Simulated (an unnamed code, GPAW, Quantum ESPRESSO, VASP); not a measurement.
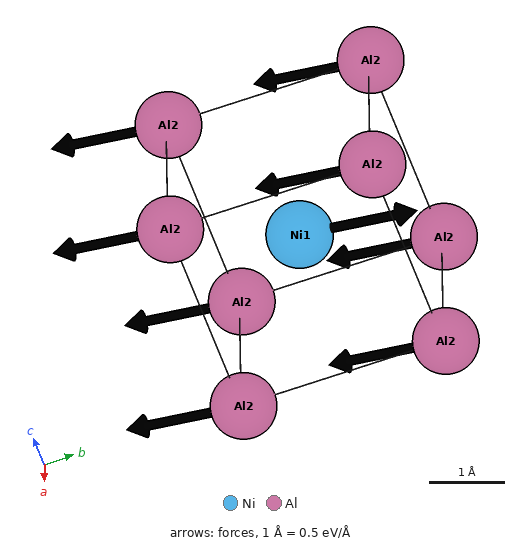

AlNi (2 atoms) with its atoms moved off their places at random, by some hundredths of an ångström. The arrows are the forces from unnamed-code LAPW (all-electron). The parent cell is a structure as deposited in the Crystallography Open Database.

```
Ni Al
1.0
     2.88100    0.00000    0.00000
     0.00000    2.88100    0.00000
     0.00000    0.00000    2.88100
Ni Al
1 1
Direct
  0.49897 0.47452 0.49815
  0.00605 0.01098 0.99771
```

The same cell was run in four programs or potential sets. Alike in all runs: functional PBE; k mesh 9 × 9 × 9 on the run's cell of 2 atoms; occupations fermi-dirac, width 0.05 eV; collinear spin, ferromagnetic start; no spin-orbit coupling. The table gives the Cartesian components of the force on Ni1; with the net force removed, that on Al2 is equal and opposite.

| program | Fx on Ni1 (eV/Å) | Fy on Ni1 (eV/Å) | Fz on Ni1 (eV/Å) |
| --- | --- | --- | --- |
| unnamed-code LAPW (all-electron) | 0.126 | 0.625 | -0.008 |
| GPAW (PAW data 1.2.1) | 0.130 | 0.647 | -0.008 |
| VASP (PBE potentials, release 64 Ni, Al) | ? | ? | ? |
| Quantum ESPRESSO (SSSP 1.3 efficiency) | 0.127 | 0.632 | -0.008 |

**Estimate the row of VASP (PBE potentials, release 64 Ni, Al).**

(0.126, 0.627, -0.008) eV/Å on Ni1. The medians of the other rows are 0.127, 0.632, -0.008 eV/Å.

**How well do the programs agree?**

The size of the force spans 0.637 to 0.660 eV/Å. Against the median force vectors, the rows deviate by 0.004 eV/Å rms as a rule, and GPAW (PAW data 1.2.1) most, by 0.018 eV/Å. With one functional throughout, the spread comes from potentials, basis sets and numerical settings. Deviations count direction as well as size.

How long it took:

|  | unnamed code | GPAW | VASP | Quantum ESPRESSO |
| --- | --- | --- | --- | --- |
| wall time | 118 s | – | – | – |
| run on | 2 threads | 1 thread | 1 core | 1 thread |
| processor | Arm Neoverse V1 | Arm Neoverse V2 | Intel Xeon Platinum 8488C (Sapphire Rapids) | Arm Neoverse V2 |
| launch command | `dft run input.yaml --threads 2 --pin off --max-ram 6144MiB --backend cpu --events-out ev --progress --plain --runs-dir out` | `OMP_NUM_THREADS=1 python run.py` | `mpirun -np 1 vasp_std > vasp.out` | `OMP_NUM_THREADS=1 pw.x -in pw.in > pw.out` |

Each time is that of a single run on a shared host, so it is rough. A run may also have computed things that aren't shown. The unnamed code was a development build. The version of Quantum ESPRESSO was 7.5.
